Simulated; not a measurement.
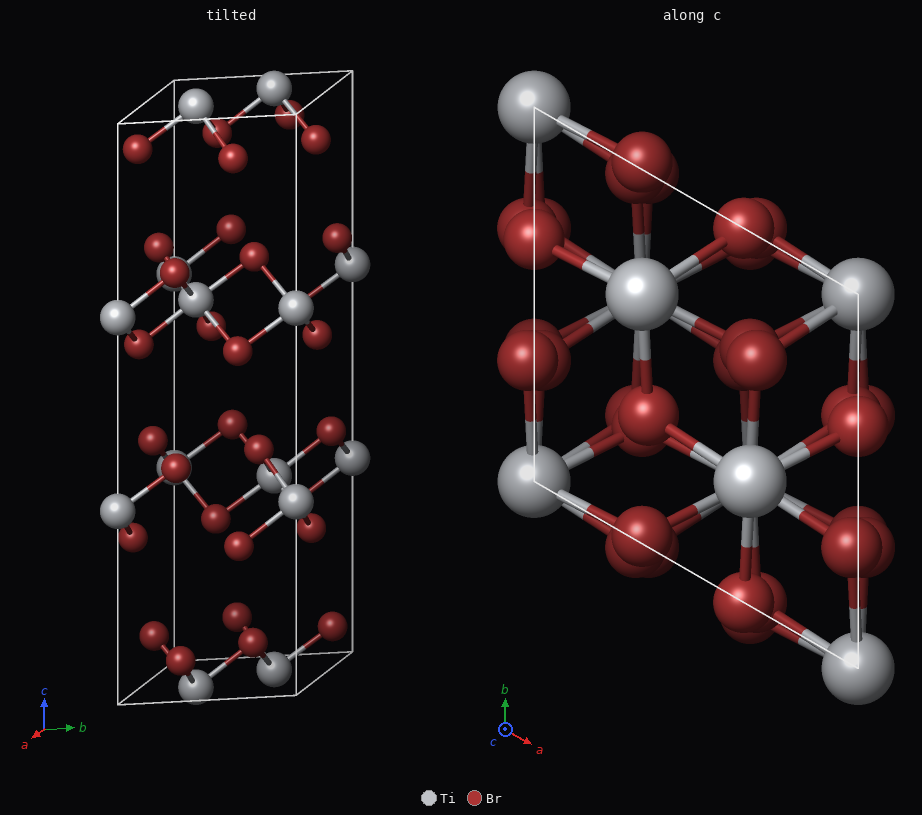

Ball-and-stick drawing of the structure, looking slightly off an axis and along the c axis. The parallelepiped is the conventional unit cell. Cell: a = 6.51 Å, b = 6.51 Å, c = 21.43 Å, α = 90.00°, β = 90.00°, γ = 120.00°.

Origin of the cell: a structure as deposited in the Crystallography Open Database. Earlier steps of the study, as a rule a relaxation of our own, may have changed the cell and positions, so they can lie some per cent off the listed ones. The program was used for an electronic-structure calculation on it.

What structure is drawn here?

Answer. Its composition is TiBr₃. It belongs to space group R-3 (No. 148) and has a rhombohedral (trigonal R) lattice. Counting shared atoms by their share gives 6 Ti, 18 Br, or 24 atoms. Ti is linked to six Br in an octahedral arrangement at about 2.6 Å. Br is surrounded by two Ti in a bent arrangement at about 2.6 Å. The contacts within bonding distance build TiBr3 layers parallel to (001).

Run with an electronic-structure code, DFT PBE, scalar-relativistic, plane waves, PAW and these settings: a cutoff energy of 420 eV, k-points about 0.19 Å⁻¹ apart, Gaussian smearing of 0.1 eV, collinear spins.

Which atoms carry magnetic moments in this run, and how do they order?

Answer. The state reached is ferromagnetic. Sizes: Ti 0.8 μB; net moment 2.0 μB in the run's cell of 8 atoms.

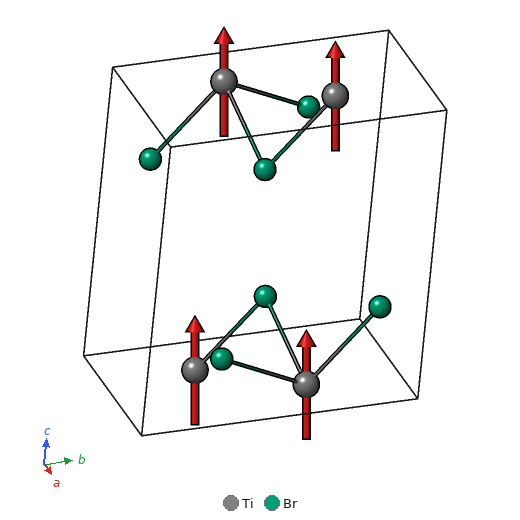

Site moments above 0.25 μB as arrows, small induced ones on non-metal atoms left out (red along the largest or up, blue against, purple across). The run's cell of 8 atoms is drawn in a reduced setting, so axes and origin can differ from the first picture.

How large a gap does the method give, if there is one?

Answer. No gap: in this calculation bands cross the Fermi level.

What are the atomic charges by Bader's partition?

Answer. Ti +1.66 e; Br -0.55 e.

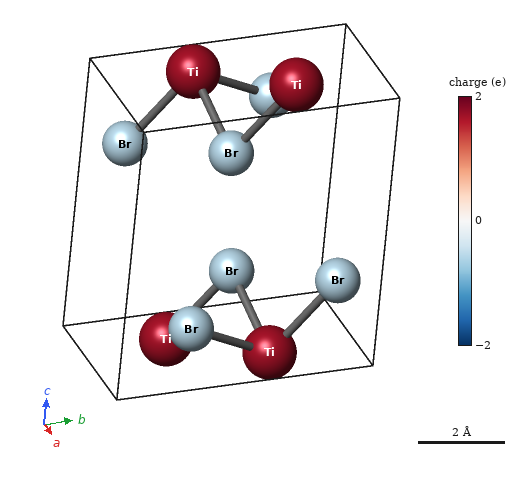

The atoms coloured by those charges. The run's cell of 8 atoms is drawn in a reduced setting, so axes and origin can differ from the first picture.

Does the calculation find this structure at rest?

Answer. Yes. All forces vanish to within 0.01 eV/Å. The pressure is 0.0 GPa, close to zero.

A run of the calculation behind this (8 atoms in its input, 3 SCF iterations) took 5.5 min of wall time on one thread of Arm Neoverse V2, with a peak memory of 1.4 GiB. The command was `dft run input.yaml --threads 1 --pin off --max-ram 2560MiB --backend cpu --events-out ev --progress --plain --runs-dir out`. The host was shared, so the time is rough. The program was a development build.
